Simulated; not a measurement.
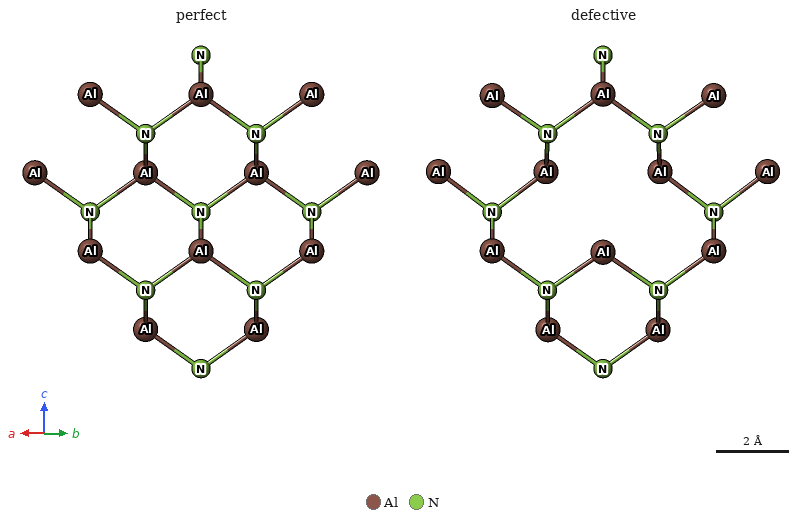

Left: perfect AlN. Right: the same region with one point defect, after relaxing the atoms in a supercell of 16 sites. The picture is a ball-and-stick view of the atoms within 5.0 Å of one point, in a slice 4.2 Å thick across the line of sight, seen along [110].

Level of theory: DFT PBE, scalar-relativistic, plane waves, PAW. Settings: plane-wave cutoff 420 eV; k-point mesh 2 × 2 × 2; occupations gaussian; smearing width 0.01 eV; no spin polarisation. The cell is small and the k-mesh coarse, so the numbers are rough. A uniform background neutralises the charged cell. The axes drawn are those of the host's conventional cell.

Question: Which defect is it?

Answer: A nitrogen atom is taken out (a vacancy).

The charge state of the cell is +1.

Question: What does the relaxation do around it?

Answer: Around the empty N site the host had 4 Al at 1.91 Å; after relaxation the nearest atoms are 4 Al at 1.96 Å. Of the host's atoms, an aluminium atom moves furthest from its site, by 0.06 Å.

Wall-clock times, where recorded: PBE single point (16 atoms), 0.45 s; PBE relaxation (15 atoms), 2.5 s. They ran on 4 threads of Arm Neoverse V2. This isn't a like-for-like benchmark. The machines were shared, so the times are rough. The program was a development build.
